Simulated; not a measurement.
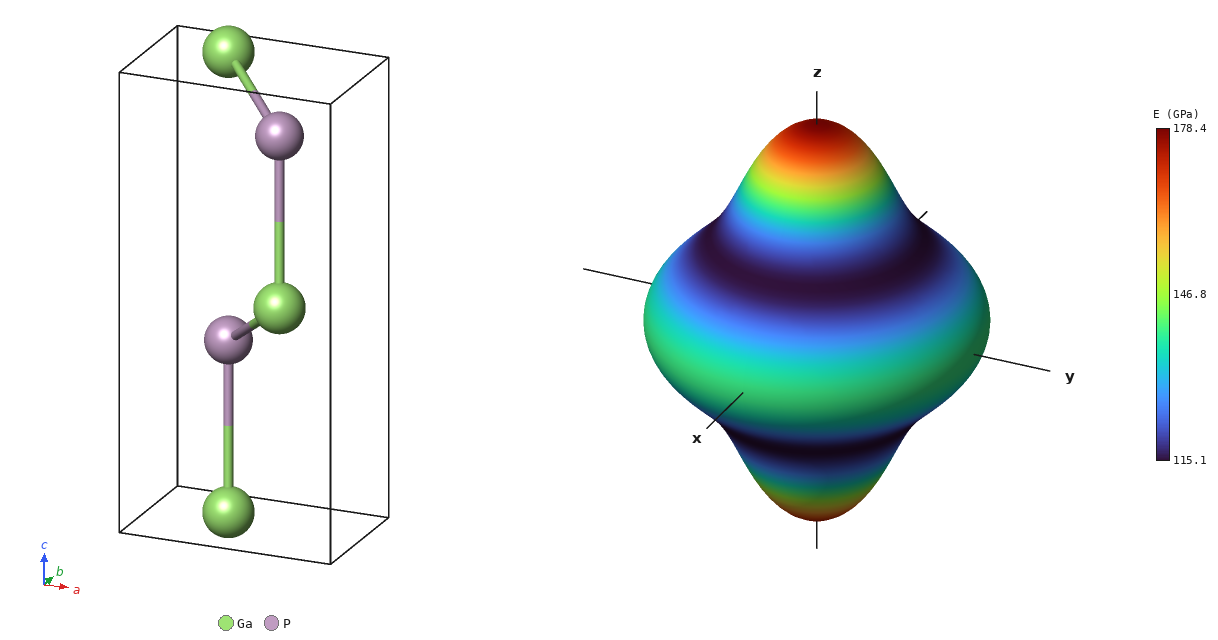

Plotted: Young's modulus as a surface whose radius and colour give its value in each direction for GaP, space group P6_3mc (No. 186). The cell is drawn beside the plot.

Structure:
```
CELL_PARAMETERS angstrom
3.84172 0.00000 0.00000
-1.92086 3.32703 0.00000
0.00000 0.00000 6.33293
ATOMIC_POSITIONS crystal
Ga 0.33333 0.66667 0.00005
Ga 0.66667 0.33333 0.50005
P 0.33333 0.66667 0.37395
P 0.66667 0.33333 0.87395
```

Computed with an electronic-structure code: plane-wave DFT, no spin polarisation; elastic constants in Voigt order on the axes of the given cell. Level: PBE.

| setting | value |
| --- | --- |
| k mesh | 6×6×3 |
| occupations | fixed |
| potentials | built-in PAW |
| wave cutoff | 420 eV |
| density cutoff | 1680 eV |
| program settings | xc grid level 2, xc grid task forces |

**How anisotropic is Young's modulus?**

Over all directions E runs from 115 to 178 GPa, a ratio of 1.55.

**What is E along the Cartesian axes and along their diagonal?**

E is 140 GPa along x, 140 GPa along y and 178 GPa along z, and 116 GPa along the body diagonal x + y + z.

Run time: the PBE elastic-constant run behind this (4 atoms in its input) took 62 s (wall time) on 2 threads of Intel Xeon at 2.7 GHz, with a peak memory of 0.39 GiB. The host was shared, so the time is rough. The program was a development build.
